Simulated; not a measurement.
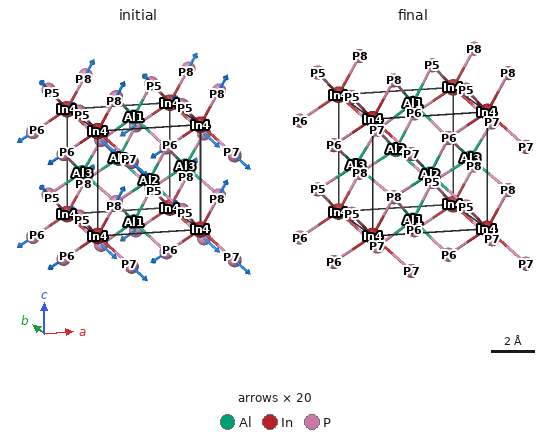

The structure of solid Al3InP4 (a generated structure, set up in P-43m) (coarse preliminary run) before (left) and after (right) a relaxation, at one scale. The blue arrows give the displacements (the part carried along by the change of the cell is left out), magnified 20 times.

Style: ball-and-stick. Shown: the cell of the calculation, slightly off an axis.

Case: Ga → In, N → P on all its sites, cell and atoms relaxed.

These are results of DFT PBEsol, scalar-relativistic, plane waves, PAW, not measurements. Set-up: plane-wave cutoff 420 eV; k-point mesh 4 × 4 × 4; occupations gaussian; smearing width 0.1 eV; no spin polarisation; cell and atoms relaxed; force threshold 0.05 eV/Å; at most 60 steps.

Question: Summarise the run.

Answer: The largest moves relative to the cell, 0.053 Å, are those of P5, P6, P7 and P8. P8 goes along [1 1 1]. Al and In stay in place. Cell: a = b = c 4.994 → 5.566 Å (+11.4 %). Volume +38.4 %. Some distances before and after: In4–P5 2.208 → 2.514 Å, Al1–P5 2.148 → 2.377 Å. Among the angles between lasting bonds that change: P5–Al2–P7 107.2° → 104.8°. The space group stays P-43m (No. 215). Over 5 accepted moves (7 points after the start) the energy falls by 6.123 eV per cell of the calculation. The largest force component goes from 1.1 to 0.0012 eV/Å. The pressure goes from 52.75 to 0.03 GPa. At 2 points the geometry stayed and the basis and grid were re-selected for the new cell (energy shift of 78.3 meV per cell of the calculation at most each time).

Run time: the PBEsol cell relaxation behind this (8 atoms in its input) took 12 s on 2 threads of Intel Xeon Platinum 8488C (Sapphire Rapids), with a peak memory of 0.48 GiB. Launch command: `dft run input.yaml --threads 2 --pin off --max-ram 5120MiB --backend cpu --events-out ev --progress --plain --runs-dir out`. The host was shared with other jobs. The program was a development build.
